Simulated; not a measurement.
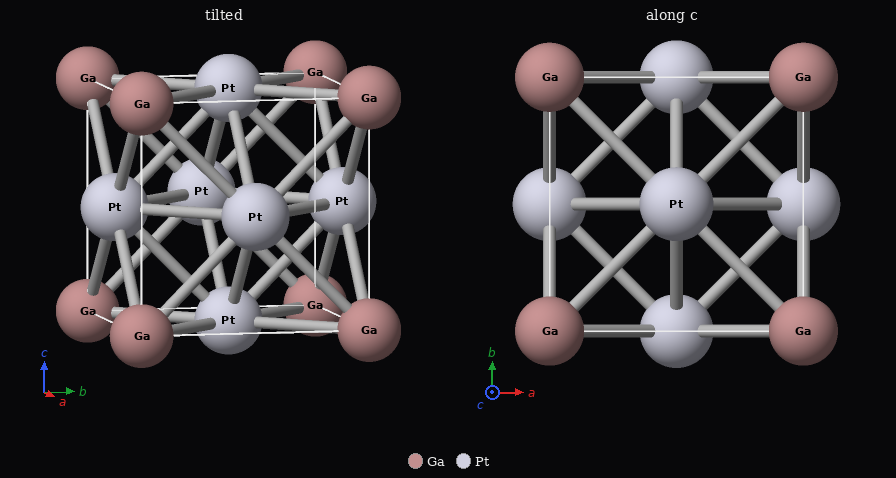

The crystal in a ball-and-stick representation, seen slightly off an axis and along the c axis. The outline marks the conventional unit cell. Cell: a = 3.94 Å, b = 3.94 Å, c = 3.94 Å, α = 90.00°, β = 90.00°, γ = 90.00°.

Origin of the cell: a structure listed in the Materials Project. Earlier steps of the study may have refined or changed the cell and positions. It was run through an electronic-structure code as a DFT input.

Describe the arrangement of the atoms.

Answer. The structure is one of GaPt₃. The lattice is primitive cubic and the space group Pm-3m (No. 221). Prototype: Cu₃Au (L1₂) type. Cell content 1 Ga, 3 Pt; Z = 1. The Ga atoms are each bonded to twelve Pt in a cuboctahedral arrangement at about 2.8 Å. Pt bonds to eight Pt and four Ga in a cuboctahedral arrangement (about 2.8 Å to Pt, 2.8 Å to Ga). The bonds build a three-dimensional framework.

The calculation: unnamed code, DFT r2SCAN, scalar-relativistic, plane waves, PAW, with E_cut = 500 eV, a 12×12×12 k-point grid, Gaussian smearing of 0.1 eV, no spin polarisation.

Metal or not?

Answer. No gap: in this calculation bands cross the Fermi level.

What does a Bader analysis give?

Answer. Ga +0.98 e; Pt -0.33 e.

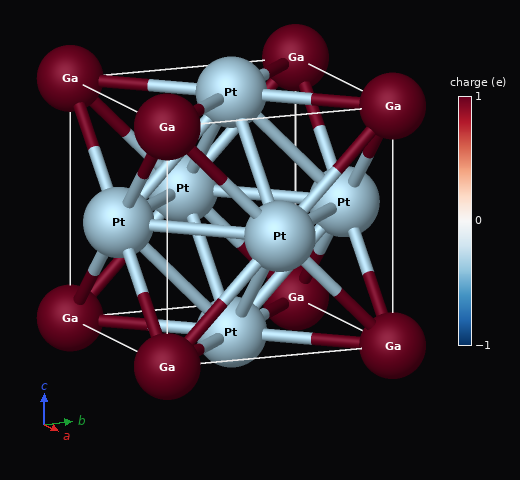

The atoms coloured by those charges. The run's cell of 4 atoms is drawn.

Does this geometry sit at a stationary point of the energy?

Answer. No. All forces vanish to within 0.01 eV/Å. The pressure is -5.9 GPa, so the cell would contract.

Time and hardware: the r2SCAN single point behind this (4 atoms in its input) took 87 s of wall time on one thread of Arm Neoverse V2. The command was `dft run input.yaml --threads 1 --pin off --max-ram 2560MiB --backend cpu --events-out ev --progress --plain --runs-dir out`. The host was shared, so the time is rough. The program was a development build.
